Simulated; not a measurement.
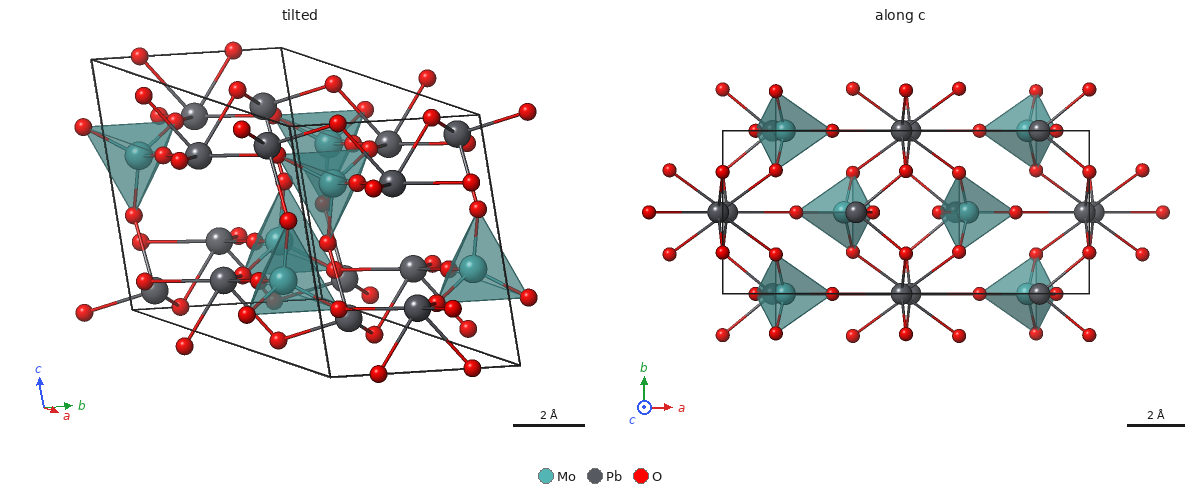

A polyhedral rendering, viewed slightly off an axis and along the c axis. Lines trace the edges of the conventional unit cell. Some atoms of the next cells are drawn as well.

MoPb$_{2}$O$_{5}$, space group C2/m (No. 12), a = 14.259 Å, b = 5.817 Å, c = 7.357 Å, α = 90.00°, β = 113.53°, γ = 90.00°. The structure comes from a structure listed in the Materials Project. Earlier steps of the study may have refined or changed the cell and positions. It was run through an electronic-structure code as a DFT input.

This one geometry was computed with an electronic-structure code (DFT, plane waves, PAW) at five levels of theory: PBE, r2SCAN, PBE with spin-orbit coupling, PBE0 and HSE06. It was relaxed beforehand with r2SCAN.

**Which level gives the highest pressure at this volume, and what does that say about its equilibrium volume?**

Highest: PBE (3.5 GPa) and PBE with spin-orbit coupling (3.3 GPa), which points to the largest equilibrium volume. Lowest, with the smallest volume: PBE0 (-1.2 GPa) and HSE06 (-1.1 GPa). Levels within 0.5 GPa of each other can't be told apart.

**How does the band gap change with the level of theory?**

PBE with spin-orbit coupling: a gap of 2.75 eV, indirect; PBE: a gap of 2.80 eV, indirect; r2SCAN: a gap of 3.11 eV, indirect; HSE06: a gap of 3.78 eV, indirect; PBE0: a gap of 4.49 eV, indirect.

**Collect the results in a table.**

| level | cutoff (eV) | k-mesh of the run's cell | gap (eV) | pressure (GPa) |
| --- | --- | --- | --- | --- |
| PBE | 420 | 6×6×4 | 2.80 | 3.5 |
| r2SCAN | 500 | 6×6×4 | 3.11 | 0.0 |
| PBE with spin-orbit coupling | 420 | 6×6×4 | 2.75 | 3.3 |
| PBE0 | 420 | 4×4×2 | 4.49 | -1.2 |
| HSE06 | 420 | 4×4×2 | 3.78 | -1.1 |

Gaps are taken on the k-mesh, the band path or extra points of each run.

Cost: 5 timed runs behind this (inputs of 16 atoms) needed 21 s to 4.1 min of wall time each (median 72 s), on one NVIDIA H100 GPU, with 2 threads of AMD EPYC 7R13 (Zen 3). Among them: PBE band structure, 21 s; r2SCAN single point, 72 s; HSE06 single point, 3.6 min; PBE0 single point, 4.1 min. The times give a sense of scale, and aren't a controlled comparison. The hosts were shared with other jobs. The program was a development build.
